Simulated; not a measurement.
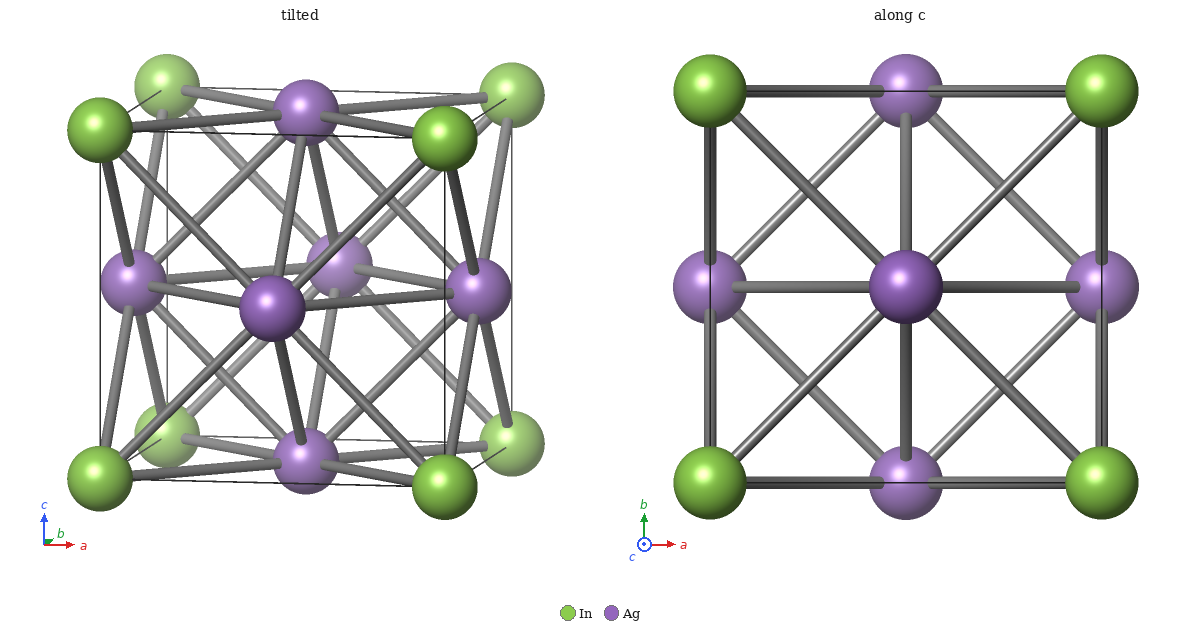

Ball-and-stick representation of a periodic structure, projected slightly off an axis and along the c axis. Atoms at the boundary of the conventional unit cell (the box) are drawn once for each face, edge or corner they touch. Cell: a = 4.14 Å, b = 4.14 Å, c = 4.14 Å, α = 90.00°, β = 90.00°, γ = 90.00°.

Provenance: a structure as deposited in the Crystallography Open Database. Earlier steps of the study, as a rule a relaxation of our own, may have changed the cell and positions, so they can lie some per cent off the listed ones. It went into a calculation with the program.

Q: What structure is drawn here?

A: Chemical formula InAg3. Symmetry: Pm-3m (No. 221), primitive cubic lattice. The structure is of the kind named Cu₃Au (L1₂) type. Atoms per cell: 4 (1 In, 3 Ag). Each In atom has twelve Ag in a cuboctahedral arrangement at about 2.9 Å around it. The Ag atoms are each bonded to eight Ag and four In in a cuboctahedral arrangement (about 2.9 Å to Ag, 2.9 Å to In). The bonds build a three-dimensional framework.

Theory: DFT PBEsol, scalar-relativistic, plane waves, PAW. Numerical settings: an energy cutoff of 420 eV, 10×10×10 k-mesh, Gaussian smearing of 0.1 eV, no spin polarisation.

Q: How large a gap does the method give, if there is one?

A: A metal: bands cross the Fermi level.

Q: List the Bader charges.

A: In +0.49 e; Ag -0.16 e.

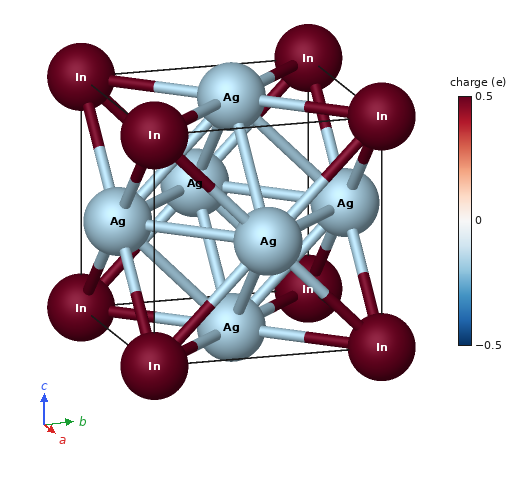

The atoms coloured by those charges. The run's cell of 4 atoms is drawn.

Q: Are forces and stress small enough to call this relaxed?

A: Yes. All forces vanish to within 0.01 eV/Å. The pressure is 0.0 GPa, close to zero.

Timing: a run of the PBEsol single point behind this (4 atoms in its input) took 95 s of wall time on one thread of Intel Xeon at 2.5 GHz (Skylake/Cascade Lake), with a peak memory of 0.51 GiB. Launch command: `dft run input.yaml --threads 1 --pin off --max-ram 2560MiB --backend cpu --events-out ev --progress --plain --runs-dir out`. The host was shared, so the time is rough. The program was a development build.
